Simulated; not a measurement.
```
CELL_PARAMETERS angstrom
4.77379 0.00000 0.00000
-2.38690 4.13423 0.00000
0.00000 0.00000 13.01461
ATOMIC_POSITIONS crystal
Al 0.66667 0.33333 0.18541
Al 0.33333 0.66667 0.51875
Al 0.00000 0.00000 0.85208
Al 0.33333 0.66667 0.31459
Al 0.00000 0.00000 0.64792
Al 0.66667 0.33333 0.98125
Al 0.00000 0.00000 0.14792
Al 0.66667 0.33333 0.48125
Al 0.33333 0.66667 0.81459
Al 0.33333 0.66667 0.01875
Al 0.00000 0.00000 0.35208
Al 0.66667 0.33333 0.68541
O 0.97253 0.33333 0.08333
O 0.63919 0.66667 0.41667
O 0.30586 0.00000 0.75000
O 0.66667 0.63919 0.08333
O 0.33333 0.97253 0.41667
O 0.00000 0.30586 0.75000
O 0.36081 0.02747 0.08333
O 0.02747 0.36081 0.41667
O 0.69414 0.69414 0.75000
O 0.69414 0.00000 0.25000
O 0.36081 0.33333 0.58333
O 0.02747 0.66667 0.91667
O 0.00000 0.69414 0.25000
O 0.66667 0.02747 0.58333
O 0.33333 0.36081 0.91667
O 0.30586 0.30586 0.25000
O 0.97253 0.63919 0.58333
O 0.63919 0.97253 0.91667
```

Space group R-3c.

The calculation used an electronic-structure code, DFT PBEsol, scalar-relativistic, plane waves, PAW.

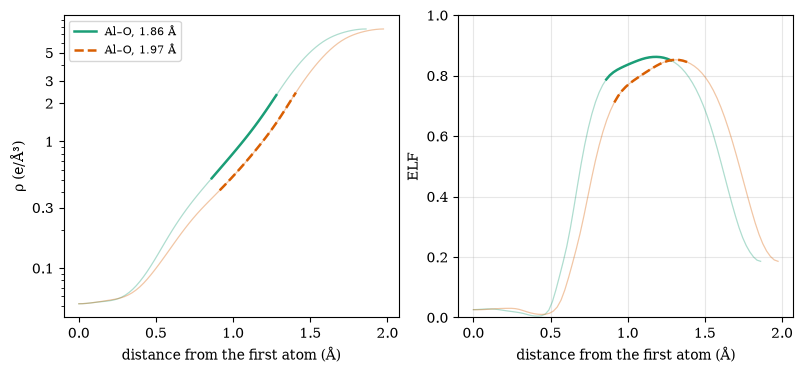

Al$_{2}$O$_{3}$. Valence electron density and ELF along straight lines between neighbouring atoms. Thin, pale parts lie inside the atomic spheres.

In a PAW calculation such maps are meaningful between the atoms, not at the nuclei.

### Compare the contacts.

Al–O (1.86 Å): ρ is about 0.64 e/Å³ halfway; the ELF peaks at about 0.85 in the valence shell of O, 0.7 Å from its nucleus, and is about 0.80 at the midpoint.
Al–O (1.97 Å): ρ is about 0.51 e/Å³ halfway; the ELF peaks at about 0.85 in the valence shell of O, 0.7 Å from its nucleus, and is about 0.75 at the midpoint.

A run of the PBEsol cell relaxation behind this (10 atoms in its input) took 21 s on 2 threads of Arm Neoverse V2. Command: `dft run input.yaml --threads 2 --pin off --max-ram 4096MiB --backend cpu --events-out ev --progress --plain --runs-dir out`. The host was shared, so the time is rough. The program was a development build.
